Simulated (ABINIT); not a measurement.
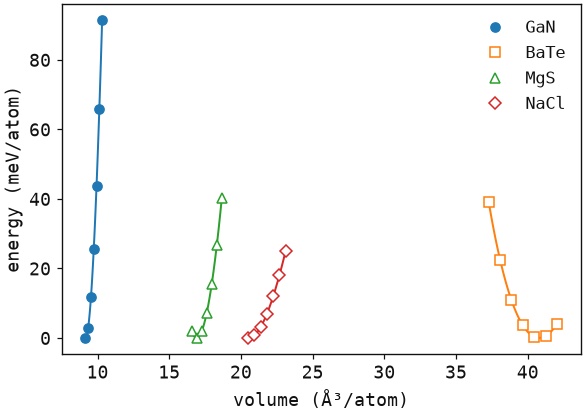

Plotted: energy against volume, with one curve for each compound, for BaTe, GaN, MgS and NaCl (all in space group Fm-3m (No. 225)).

How it was computed, with ABINIT 10.8.3: plane-wave DFT, no spin polarisation; energies at scaled volumes of the given cell, shape and fractions fixed, counted from the fit's minimum, third-order Birch-Murnaghan fit. Level: LDA.

occupations Fermi–Dirac; smearing width 0.05 eV; potentials JTH PAW LDA v2.0.

Settings that differ: GaN: wave cutoff 707 eV, k mesh 11×11×11; BaTe: wave cutoff 408 eV, k mesh 7×7×7; MgS: wave cutoff 544 eV, k mesh 9×9×9; NaCl: wave cutoff 1090 eV, k mesh 8×8×8.

Order the curves by fitted equilibrium volume, smallest first.

GaN 9.156, MgS 16.902, NaCl 20.531, BaTe 40.784 Å³/atom.

Caveats: the fit and the printed pressures don't fully agree, or the minimum lies near the end of the range (GaN, NaCl); jth ba apart from other sets (BaTe); pressures at fixed basis lie under the slope of the energies.

Timing: 4 timed runs behind this (LDA equation of state; inputs of 2 atoms) took 33 to 99 s of wall time each, on 1 to 4 threads or MPI ranks of various AMD EPYC, Arm Neoverse and Intel Xeon processors. Launch command of the longest: `abinit run.abi > log 2>&1`. The hosts were shared with other jobs, which can slow a run.
